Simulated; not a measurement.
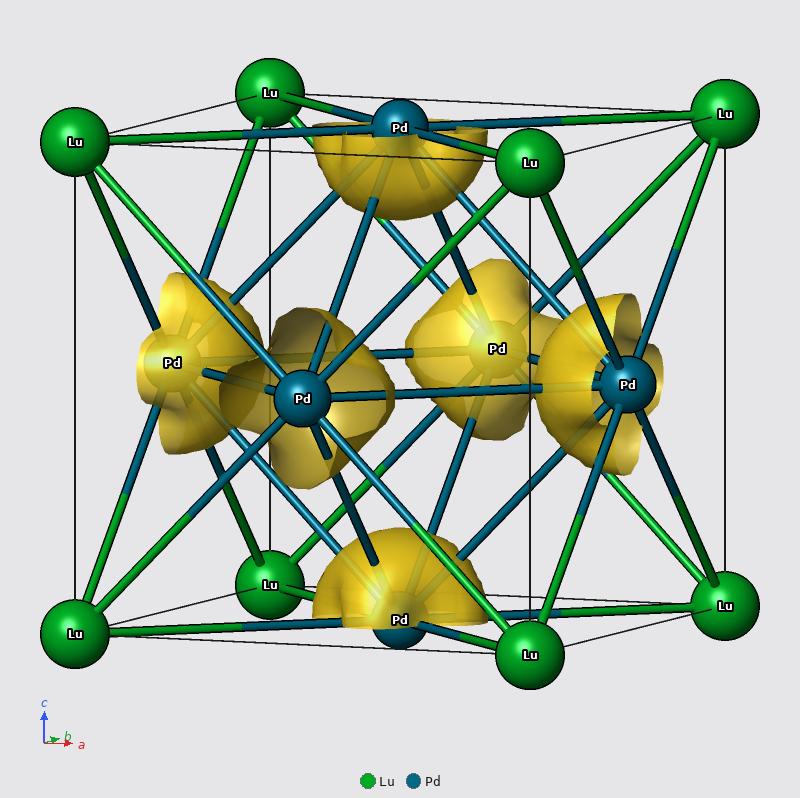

LuPd3. Density of the Kohn–Sham states from −1.2 to 0.0 eV about the Fermi level (the filled states just under the Fermi level), scaled to one electron a cell: yellow surface at 0.06 1/Å³, in the conventional cell seen slightly off an axis.

Space group Pm-3m; the calculation finds a residual pressure of about 7 GPa at this fixed cell.

Method: DFT PBE, scalar-relativistic, plane waves, PAW.

Core electrons are frozen (PAW), so the fields are smoothed inside the atomic spheres.

Input file:

```
crystal:
  lattice:
    - [4.029, 0.0, 0.0]
    - [0.0, 4.029, 0.0]
    - [0.0, 0.0, 4.029]
  atoms:
    - { symbol: Lu, position: [0.0, 0.0, 0.0] }
    - { symbol: Pd, position: [0.0, 0.5, 0.5] }
    - { symbol: Pd, position: [0.5, 0.0, 0.5] }
    - { symbol: Pd, position: [0.5, 0.5, 0.0] }
basis:
  ecutwfc: 420
  fft_grid_basis: typed
kpoints:
  mp_grid: { grid: [8, 8, 8] }
hamiltonian:
  xc: pbe
scf:
  occupations: { method: gaussian, width: 0.05 }
  n_extra_bands: 6
output:
  forces: true
  stress: false
  eigenvalues: true
  bader: false
  write_density: false
  volumetric_format: npy
  band_densities:
    - { e_range: [-0.25, 0.25] }
    - { e_range: [-1.2, 0.0] }
    - { e_range: [0.0, 1.2] }
    - { e_range: [-6.78, -4.5] }
    - { e_range: [-4.5, -2.25] }
    - { e_range: [-25.98, -25.83] }
  dos:
    e_range: [-30, 8]
    de: 0.02
    method: { smearing: { sigma: 0.03, scheme: gaussian } }
    projected: { site_lists: { Lu: [Lu], Pd: [Pd] } }
checkpoint:
  read: start.run
  write: ck
  compress: false
  write_wavefunctions: false
  write_every: 100000
```

Launched as:

```sh
dft run input.yaml --threads 1 --pin off --max-ram 2560MiB --backend cpu --events-out ev --progress --plain --runs-dir out
```

The picture shows the conventional cell (a = 4.03 Å, b = 4.03 Å, c = 4.03 Å, α = 90.00°, β = 90.00°, γ = 90.00°).

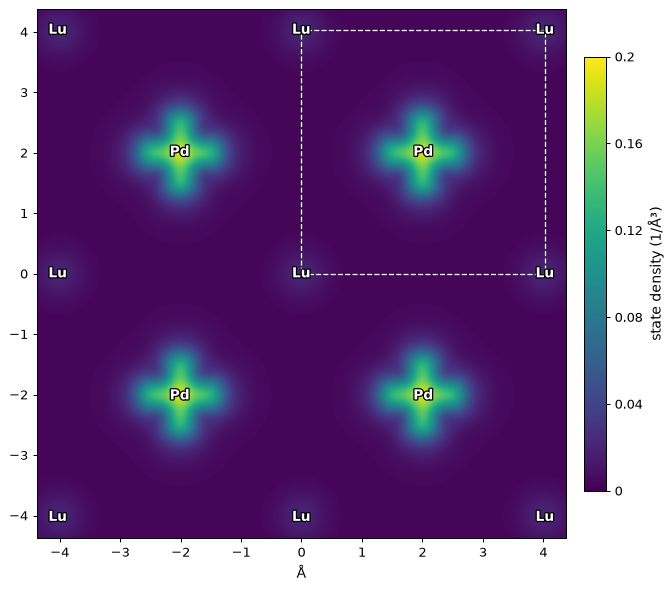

Second picture: a map on the (001) plane of the conventional cell.

Q: What is the character of these states?

A: Löwdin projections on the PAW files' atomic orbitals give Pd 4d (85 %) and Lu 5d (10 %). In space (atomic cells sized by Bader volumes) the density divides as Pd about 95 % and Lu little. It nearly vanishes midway along the shortest Lu–Pd contact.

Run time: 6.5 s on 1 thread of Arm Neoverse V1, on a shared host, peak memory 0.37 GiB.
